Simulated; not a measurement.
System: CoO, space group P6_3mc (No. 186).

Structure:
```
CELL_PARAMETERS angstrom
3.19765 0.00000 0.00000
-1.59882 2.76924 0.00000
0.00000 0.00000 5.22871
ATOMIC_POSITIONS crystal
Co 0.33333 0.66667 0.50336
Co 0.00000 0.00000 0.00347
O 0.33333 0.66667 0.87156
O 0.00000 0.00000 0.37161
```

Computed with an electronic-structure code: all-electron LAPW DFT, collinear spins; energies at scaled volumes of the given cell, shape and fractions fixed, counted from the fit's minimum, third-order Birch-Murnaghan fit. Level: PBE, collinear spin.

- k mesh: 10×10×5
- occupations: Fermi–Dirac
- smearing width: 0.05 eV
- potentials: all electron LAPW, scalar relativistic
- program settings: basis error eV/atom 0.001

What does the calculation give for the energy and pressure against volume? The volume takes the values 10.88, 11.11, 11.34, 11.58, 11.81, 12.04, 12.27 Å³/atom.

A third-order Birch–Murnaghan fit gives V0 = 11.55 Å³/atom, B0 = 126 GPa. The energy is 16.61 meV/atom at volume 10.88 Å³/atom and 16.10 meV/atom at 12.27 Å³/atom; the lowest computed point is at volume 11.58 Å³/atom (0.00 meV/atom), in a single well. The pressure falls from 8.14 GPa at volume 10.88 Å³/atom to −6.88 GPa at 12.27 Å³/atom, and changes sign near 11.55 Å³/atom.

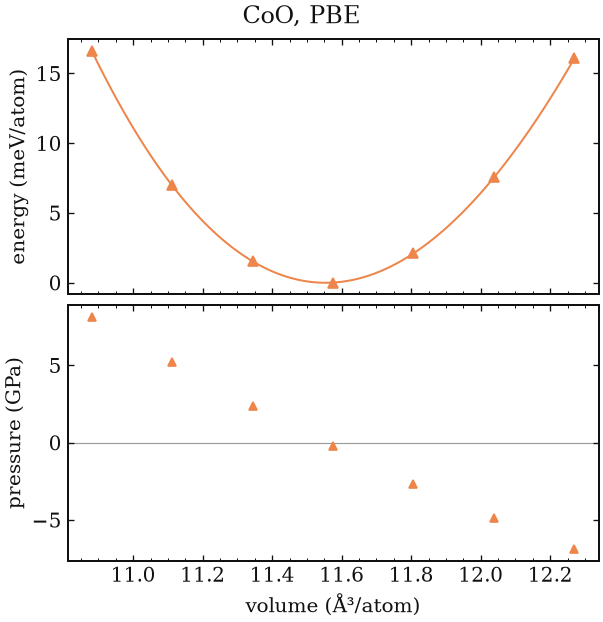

Limits of the calculation: the program warns: seeded moment not kept; the atomic fractions, and in a volume scan the shape, are frozen while scaling, which makes layered, chain and framework solids too stiff.

Cost: the PBE equation of state behind this (4 atoms in its input) took 5.2 min (wall time) on 4 threads of Intel Xeon 6975P-C (Granite Rapids). The host was shared, and the program was a development build.
